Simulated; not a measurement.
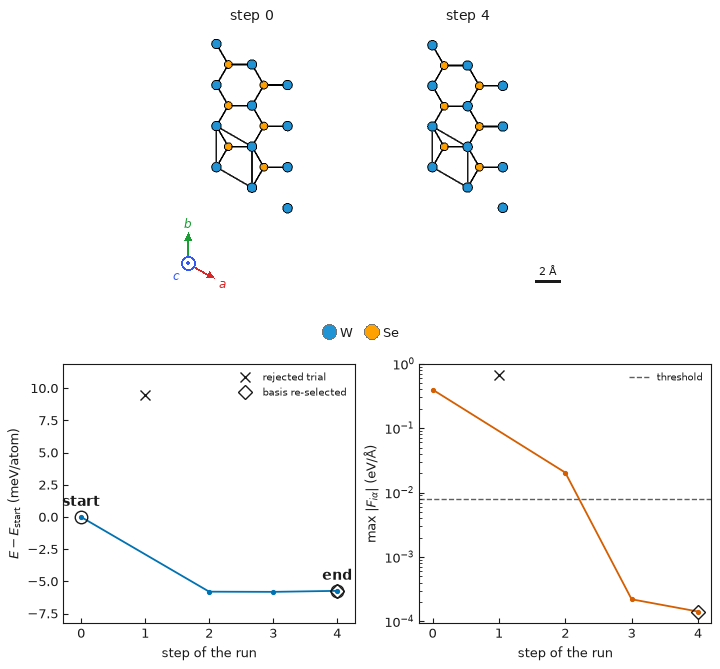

First and last geometry of a relaxation of solid WSe2 (set up in P-6m2), with the history of the run. A ball-and-stick model of the cell of the calculation, repeated 2 × 3 × 1 with one cell outlined, seen along the c axis.

Case: uniaxial strain along c of -4.0 %; a, b and atoms relaxed.

Level of theory: DFT PBEsol, scalar-relativistic, plane waves, PAW.

Input file:
```yaml
crystal:
  lattice:
    - [3.3029552052, 0.0, 0.0]
    - [-1.6514776026, 2.8604431153, 0.0]
    - [0.0, 0.0, 15.9947682918]
  atoms:
    - { symbol: W, position: [1.0e-10, -1.0e-10, 0.0] }
    - { symbol: Se, position: [0.3333333333, 0.6666666667, 0.1024492859] }
    - { symbol: Se, position: [0.3333333333, 0.6666666667, 0.8975507141] }
basis:
  ecutwfc: 420
kpoints:
  mp_grid: { grid: [12, 12, 2] }
hamiltonian:
  xc: pbesol
scf:
  occupations: { method: gaussian, width: 0.02 }
output:
  forces: true
  stress: true
  eigenvalues: true
relax:
  adjacent_minimum: "off"
  f_tol: 0.008
  max_steps: 40
  cell: { stress_tol: 0.015, fix: [c, angles] }
```

Launched with:
```bash
dft run input.yaml --threads 1 --pin off --max-ram 2560MiB --backend cpu --events-out ev --progress --plain --runs-dir out
```

> Did the run converge, and what did it change?

It converged. The largest moves relative to the cell, 0.034 Å, are those of Se2 and Se3. Se3 goes along −c. W stays in place. The volume changes by −2.0 %, with a = b 3.303 → 3.270 Å (−1.0 %), c unchanged at 15.995 Å. Near-neighbour distances that change, for instance: W1–Se2 2.514 → 2.522 Å. The space group stays P-6m2 (No. 187). After 2 accepted moves (4 points after the start) the energy has fallen by 5.7 meV per atom. Largest force component: 0.4 eV/Å at the start, 0.00014 eV/Å at the end. The pressure goes from 0.20 to 0.00 GPa. The line search rejected the trial step at point 1 of the run, counted from 0. At 1 point the geometry stayed and the basis and grid were re-selected for the new cell (energy shift of 0.1 meV per atom at most each time).

```csv
step,"E − E(0), meV/atom","largest force component, eV/Å","pressure, GPa","volume, Å³/atom",note
0,0.00,0.3969,0.20,50.372,
1,9.46,0.6579,-0.45,47.907,rejected
2,-5.80,0.0204,-0.06,49.410,
3,-5.81,0.0002,0.00,49.375,
4,-5.74,0.0001,0.00,49.375,"same geometry, new basis"
```

The PBEsol cell relaxation behind this (3 atoms in its input) needed 3.4 min on one thread of Intel Xeon Platinum 8259CL (Skylake/Cascade Lake), with a peak memory of 0.63 GiB. The host was shared with other jobs. The program was a development build.
